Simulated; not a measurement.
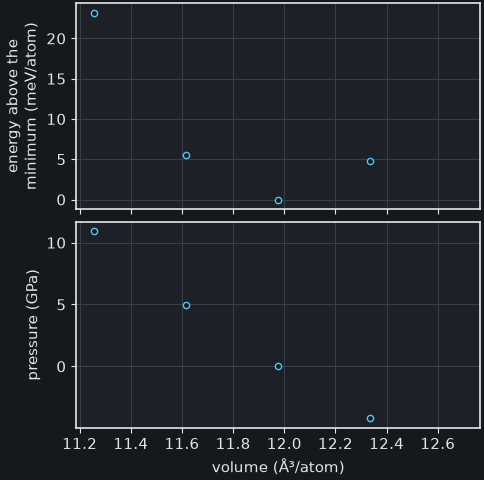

The plot gives the computed energy above the minimum and pressure against volume for AlCu₃, space group Pm-3m (No. 221).

Cell as given: a = 3.632 Å, b = 3.632 Å, c = 3.632 Å, α = 90.00°, β = 90.00°, γ = 90.00°; 4 atoms.

Calculation: third-order Birch-Murnaghan fit to density functional energies at scaled volumes of the given relaxed cell, shape and atoms relaxed at each volume (as far as symmetry leaves them free); energies count from the fitted minimum; plane waves with PAW datasets, Γ-centred k mesh. Level: PBEsol, no spin polarisation.

```csv
setting,value
wave cutoff,420 eV
k mesh,12×12×12
occupations,Gaussian
smearing width,0.1 eV
```

The point at volume 12.695 Å³/atom is left out of the plot. What does the calculation give there?

```tsv
volume (Å³/atom)	energy above the minimum (meV/atom)	pressure (GPa)
12.695	18.3	-7.74
```

Timing: 5 of the runs behind this (inputs of 4 atoms) took 9.3 to 46 s of wall time each (median 9.4 s), on one thread of AMD EPYC 7R43 (Zen 3) or Arm Neoverse V2. The hosts were shared, and the program was a development build.
